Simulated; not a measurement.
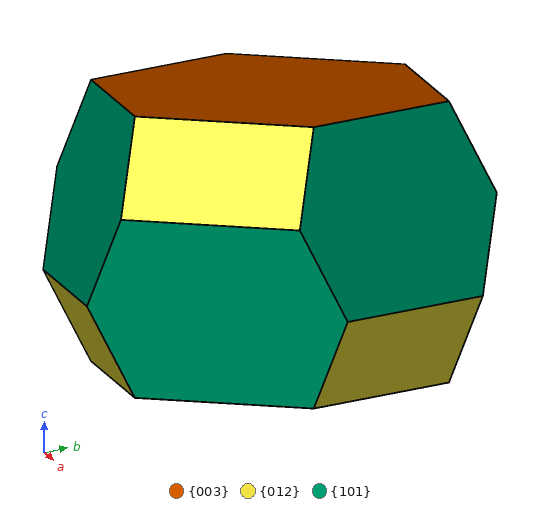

Rb3Sb2Au3, space group R-3m (No. 166), a = 6.443 Å, b = 6.443 Å, c = 21.690 Å, α = 90.00°, β = 90.00°, γ = 120.00°. The shape was computed with the Donnay–Harker form of the Bravais–Friedel law: planes with larger spacing d grow more slowly and so show as larger faces; centring, glide planes and screw axes halve or divide d. Source: a calculation's input that goes back to an entry of the Crystallography Open Database (an earlier step may have relaxed or displaced it). Forms under 0.4 % of the area are left out.

**How many faces does the whole crystal have, by form?**

14 faces: 6 of {101}, 2 of {003} and 6 of {012}.

**List the forms with their spacings and shares.**

```json
{"form": "{101}", "faces": "6", "d (Å)": "5.404", "share of area (%)": "47.4"}
{"form": "{003}", "faces": "2", "d (Å)": "7.230", "share of area (%)": "31.5"}
{"form": "{012}", "faces": "6", "d (Å)": "4.962", "share of area (%)": "21.0"}
```

The PBE single point behind this (16 atoms in its input) took 4.7 s on 4 threads (processor not recorded). Command: `dft run input.yaml --threads 4 --pin off --max-ram 5120MiB --backend cpu --events-out ev --progress --plain --runs-dir out`. The program was a development build.
